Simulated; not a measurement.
**Hf3N2: a changed input and its effect**

System: Hf3N2 (5 atoms in the cell).
Method of run 1: DFT LDA, scalar-relativistic, plane waves, PAW, no spin polarisation.

The structure derives from a Materials Project entry. Text and figures count atoms from 1; the logs count them from 0 in places.

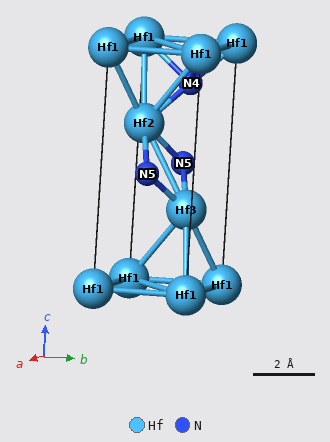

Fig. 1: The structure as given in the input (ball-and-stick view of the cell of the calculation, set on other vectors, seen slightly off an axis; atoms are numbered from 1 in the order of the input). An atom can appear more than once, as a periodic image. Near neighbours in the periodic cell (some may lie outside the picture): Hf has 12 Hf at 3.07 to 3.28 Å and 3 N at 2.17 to 2.28 Å; Hf has 12 Hf at 3.07 to 3.28 Å and 6 N at 2.19 to 2.33 Å; N has 6 Hf at 2.17 to 2.33 Å.

The input, run 1:
```yaml
crystal:
  lattice:
    - [1.5705399023, 1.0680588699, 7.9303608511]
    - [-1.5365870123, 1.0177825851, 7.9293712482]
    - [-0.0265640949, -1.6602855428, 7.88050611]
  atoms:
    - { symbol: Hf, position: [1.0012149198, 0.9964788122, 0.9998241928] }
    - { symbol: Hf, position: [0.7759615902, 0.7780415415, 0.7753536989] }
    - { symbol: Hf, position: [0.2198772352, 0.2198935967, 0.2289819547] }
    - { symbol: "N", position: [0.3898236698, 0.3914234736, 0.3817166685] }
    - { symbol: "N", position: [0.5020225851, 0.5030625759, 0.5030234851] }
basis:
  ecutwfc: 420
kpoints:
  mp_grid: { grid: [12, 12, 12] }
hamiltonian:
  xc: lda
scf:
  occupations: { method: gaussian, width: 0.15 }
output:
  forces: true
  stress: true
  eigenvalues: true
```

Launched with:
```bash
dft run input.yaml --threads 2 --pin off --max-ram 5120MiB --backend cpu --events-out ev --progress --plain --runs-dir out
```

Hardware: 2 threads of Intel Xeon (Granite Rapids), 192 GiB of memory available, shared host.

Output, shortened to warnings, some set-up lines, iterations and results (run 1):
```
Basis set: ecut = 420 eV, 1297 PW (Γ), FFT grids on a1−a2, a2−a3, a3
Symmetry: 1 space group operations
k-points: 868 of 1728 (time reversal used)
Initial density: superposition of atomic densities (neutral atoms: chi_scale 0, normalization atom), corrected by the library's trained network
[...]
SCF iter   1: F=—  HF=-47185.958295 eV  |F-HF|=—  |Δ(HF+E_count)|=         —  Δρ=8.65e-3  dr2=1.10e-1  ethr=1.77e-3  ⟨swp⟩=4.4  Hψ=134965  notcnv=0  defer=9
SCF iter   2: F=—  HF=-47185.947246 eV  |F-HF|=—  |Δ(HF+E_count)|=   1.10e-2  Δρ=4.83e-3  dr2=3.19e-2  ethr=1.25e-4  ⟨swp⟩=1.0  Hψ=52948  notcnv=0  defer=12
SCF iter   3: F=—  HF=-47185.944432 eV  |F-HF|=—  |Δ(HF+E_count)|=   2.81e-3  Δρ=2.04e-3  dr2=5.48e-3  ethr=3.62e-5  ⟨swp⟩=2.0  Hψ=66964  notcnv=0  defer=12
SCF iter   4: F=—  HF=-47185.941641 eV  |F-HF|=—  |Δ(HF+E_count)|=   2.79e-3  Δρ=7.66e-4  dr2=5.48e-4  ethr=6.23e-6  ⟨swp⟩=2.0  Hψ=75955  notcnv=0  defer=12
SCF iter   5: F=—  HF=-47185.941508 eV  |F-HF|=—  |Δ(HF+E_count)|=   1.33e-4  Δρ=3.11e-4  dr2=5.15e-5  ethr=6.23e-7  ⟨swp⟩=2.0  Hψ=80276  notcnv=0  defer=12
SCF iter   6: F=—  HF=-47185.941493 eV  |F-HF|=—  |Δ(HF+E_count)|=   1.52e-5  Δρ=5.56e-5  dr2=3.60e-6  ethr=5.85e-8  ⟨swp⟩=2.0  Hψ=81799  notcnv=0  defer=13
SCF iter   7: F=—  HF=-47185.941492 eV  |F-HF|=—  |Δ(HF+E_count)|=   7.18e-8  Δρ=2.24e-5  dr2=4.84e-7  ethr=4.09e-9  ⟨swp⟩=2.0  Hψ=77580  notcnv=0  defer=13
SCF iter   8: F=—  HF=-47185.941492 eV  |F-HF|=—  |Δ(HF+E_count)|=   1.61e-7  Δρ=1.62e-5  dr2=3.00e-7  ethr=1.14e-10  ⟨swp⟩=10.9  Hψ=251806  notcnv=0
SCF iter   9: F=-47185.941492 eV  HF=-47185.941492 eV  |F-HF|=3.38e-8  |Δ(HF+E_count)|=   2.71e-7  Δρ=6.84e-6  dr2=3.57e-8  ethr=1.14e-10  ⟨swp⟩=3.9  Hψ=209622  notcnv=0
SCF 1 converged in 9 iterations: F = -47185.941492 eV  dr2 = 3.57e-8
SCF converged after 9 iterations
Free energy (F): -47185.941492 eV
Harris-Foulkes:  -47185.941492 eV  (|F-HF|=3.38e-8)
Internal energy: -47185.913662 eV  (E = F + TS)
E sigma→0 (E₀):  -47185.927577 eV
Entropy (-TS):   -0.027830 eV (-5.566 meV/atom)
Fermi energy:    22.390156 eV
--- Per-component energies (eV) ---
  E_band       = 424.135415
  E_kinetic    = 1543.931264
  E_local      = -14465.585448  (includes V_loc(G=0)·N_el)
  E_nonlocal   = -3602.853523
  E_hartree    = 6853.269430
  E_xc         = -1016.455448
  E_vxc        = -958.229217  (∫ρ·V_xc dr)
  E_paw        = -20295.135550  (= ΣΔE_a)
  E_vpaw       = 4200.339895  (= ΣTr[D̂ρ^β])
  E_aug_tail   = 0.000179  (compensation charges beyond the density's cutoff)
  E_ewald      = -16210.616381
  E_core_change = 7.531816  (= ΣΔE_core)
  E_smearing   = -0.027830  (= −TS)
  E_closure    = -0.000000  (closes the sum)
  Σ components = -47185.941492   (vs F -47185.941492, Δ=0.00e0)
--- Forces (eV/Å), atoms counted from 1 ---
  atom   1  Hf    -0.21111854     0.24953340    -0.13690346
  atom   2  Hf    -0.02321316    -0.00979403     0.45851822
  atom   3  Hf     0.03354690    -0.13548199    -0.08366074
  atom   4  N      0.08817383    -0.06971029    -0.04302145
  atom   5  N      0.11261486    -0.03455372    -0.19496879
  max |Σ_I F_I| component: 3.62e-5 eV/Å
--- Stress (GPa, compression-positive) ---
        2.044018      -5.269074      -0.407737
       -5.269074       2.430133      -3.230642
       -0.407737      -3.230642      -3.379786
  P = ⅓ Tr σ = 0.3648 GPa (3.648 kbar)
```

The input of run 2 differs as follows (lines with − go, lines with + come):
```diff
+  hubbard: { sites: [{ species: Hf, l: d, u_eff: 4.0 }], double_counting: fll }
+  initial_density: { chi_scale: 0.3 }
```

What does this change do to the results?

The total energies belong to different models, so their difference says nothing on which is more stable or more accurate. The pressure goes from 0.36 to 6.65 GPa. The largest force goes from 0.459 to 0.428 eV/Å. The SCF takes 17 iterations against 9. On the same kind of shared host run 2 took about 2.3 times as long. The two runs start from different initial densities, which also moves the count.

Output, shortened to warnings, some set-up lines, iterations and results (run 2):
```
Basis set: ecut = 420 eV, 1297 PW (Γ), FFT grids on a1−a2, a2−a3, a3
Symmetry: 1 space group operations
k-points: 868 of 1728 (time reversal used)
Initial density: superposition of atomic densities (chi_scale 0.3, normalization cell, long waves kept whole (reshape's long-wave potential 3.13 eV rms))
[...]
SCF iter   1: F=—  HF=-47252.293141 eV  |F-HF|=—  |Δ(HF+E_count)|=         —  Δρ=4.80e-1  dr2=8.77e2  ethr=3.10e-3  ⟨swp⟩=6.9  Hψ=176371  notcnv=0  defer=5
SCF iter   2: F=—  HF=-47191.245184 eV  |F-HF|=—  |Δ(HF+E_count)|=    6.10e1  Δρ=1.32e-1  dr2=1.41e2  ethr=3.10e-3  ⟨swp⟩=5.2  Hψ=135844  notcnv=0  defer=2162
SCF iter   3: F=—  HF=-47180.880931 eV  |F-HF|=—  |Δ(HF+E_count)|=    1.04e1  Δρ=8.91e-2  dr2=5.51e1  ethr=3.10e-3  ⟨swp⟩=4.5  Hψ=133772  notcnv=0  defer=2315
SCF iter   4: F=—  HF=-47175.008626 eV  |F-HF|=—  |Δ(HF+E_count)|=    5.87e0  Δρ=4.92e-2  dr2=1.42e1  ethr=3.10e-3  ⟨swp⟩=6.3  Hψ=129550  notcnv=0  defer=2545
SCF iter   5: F=—  HF=-47173.669322 eV  |F-HF|=—  |Δ(HF+E_count)|=    1.34e0  Δρ=4.08e-2  dr2=3.18e0  ethr=3.10e-3  ⟨swp⟩=9.1  Hψ=129666  notcnv=0  defer=2503
[... 8 lines ...]
SCF iter  14: F=—  HF=-47173.448465 eV  |F-HF|=—  |Δ(HF+E_count)|=   1.33e-6  Δρ=4.35e-5  dr2=3.09e-6  ethr=2.61e-9  ⟨swp⟩=3.0  Hψ=89596  notcnv=0  defer=2208
SCF iter  15: F=—  HF=-47173.448464 eV  |F-HF|=—  |Δ(HF+E_count)|=   7.57e-7  Δρ=1.51e-5  dr2=3.77e-7  ethr=2.61e-9  ⟨swp⟩=2.0  Hψ=66517  notcnv=0  defer=2208
SCF iter  16: F=—  HF=-47173.448464 eV  |F-HF|=—  |Δ(HF+E_count)|=   1.89e-8  Δρ=7.26e-6  dr2=4.92e-8  ethr=1.14e-10  ⟨swp⟩=14.8  Hψ=301643  notcnv=0
SCF iter  17: F=-47173.448464 eV  HF=-47173.448464 eV  |F-HF|=1.38e-8  |Δ(HF+E_count)|=   5.10e-8  Δρ=3.25e-6  dr2=9.05e-9  ethr=5.59e-11  ⟨swp⟩=5.5  Hψ=179304  notcnv=0
SCF 1 converged in 17 iterations: F = -47173.448464 eV  dr2 = 9.05e-9
SCF converged after 17 iterations
Free energy (F): -47173.448464 eV
Harris-Foulkes:  -47173.448464 eV  (|F-HF|=1.38e-8)
Internal energy: -47173.424904 eV  (E = F + TS)
E sigma→0 (E₀):  -47173.436684 eV
Entropy (-TS):   -0.023560 eV (-4.712 meV/atom)
Fermi energy:    22.988403 eV
--- Per-component energies (eV) ---
  E_band       = 424.631750
  E_kinetic    = 1544.133013
  E_local      = -14459.327530  (includes V_loc(G=0)·N_el)
  E_nonlocal   = -3601.951910
  E_hartree    = 6847.072098
  E_xc         = -1016.867152
  E_vxc        = -958.651029  (∫ρ·V_xc dr)
  E_hubbard    = 12.340886  (on-site DFT+U / exact-exchange correction)
  E_vhub       = 7.128943  (the Hubbard potential's part of the band-sum identity)
  E_paw        = -20295.739925  (= ΣΔE_a)
  E_vpaw       = 4199.157751  (= ΣTr[D̂ρ^β])
  E_aug_tail   = 0.000182  (compensation charges beyond the density's cutoff)
  E_ewald      = -16210.616381
  E_core_change = 7.531816  (= ΣΔE_core)
  E_smearing   = -0.023560  (= −TS)
  E_closure    = -0.000000  (closes the sum)
  Σ components = -47173.448464   (vs F -47173.448464, Δ=0.00e0)
--- Forces (eV/Å), atoms counted from 1 ---
  atom   1  Hf    -0.20947727     0.20684821    -0.31123729
  atom   2  Hf    -0.00418584    -0.03327465     0.39278036
  atom   3  Hf     0.03641325    -0.12275185     0.11831899
  atom   4  N      0.07881225    -0.06169564    -0.02015739
  atom   5  N      0.09843692     0.01086319    -0.17985651
  max |Σ_I F_I| component: 1.52e-4 eV/Å
--- Stress (GPa, compression-positive) ---
        8.259660      -5.483475      -0.436746
       -5.483475       8.266025      -3.645259
       -0.436746      -3.645259       3.420306
  P = ⅓ Tr σ = 6.6487 GPa (66.487 kbar)
Occupation matrices written to [file]
```

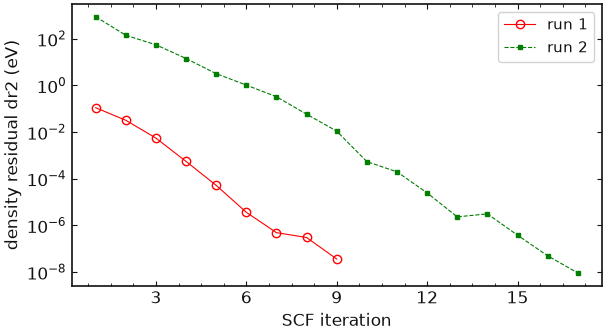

Fig. 2: Convergence of the two runs: density residual dr2 against the SCF iteration. Run 1 takes 9 iterations in all, and run 2 takes 17.

The two runs side by side:

```csv
quantity,run 1,run 2
outcome,converged,converged
free energy per atom (eV),−9437.1883,−9434.6897
"energy per atom, smearing taken to zero (eV)",−9437.1855,−9434.6873
gap on the mesh (eV),0.00,0.00
pressure (GPa),0.36,6.65
largest force (eV/Å),0.459,0.428
SCF iterations,9,17
irreducible k-points,868,868
plane waves at Γ,1297,1297
wall time (shared host),76 s,2.9 min
```

For both runs: Spin–orbit coupling is left out, which matters for Hf.
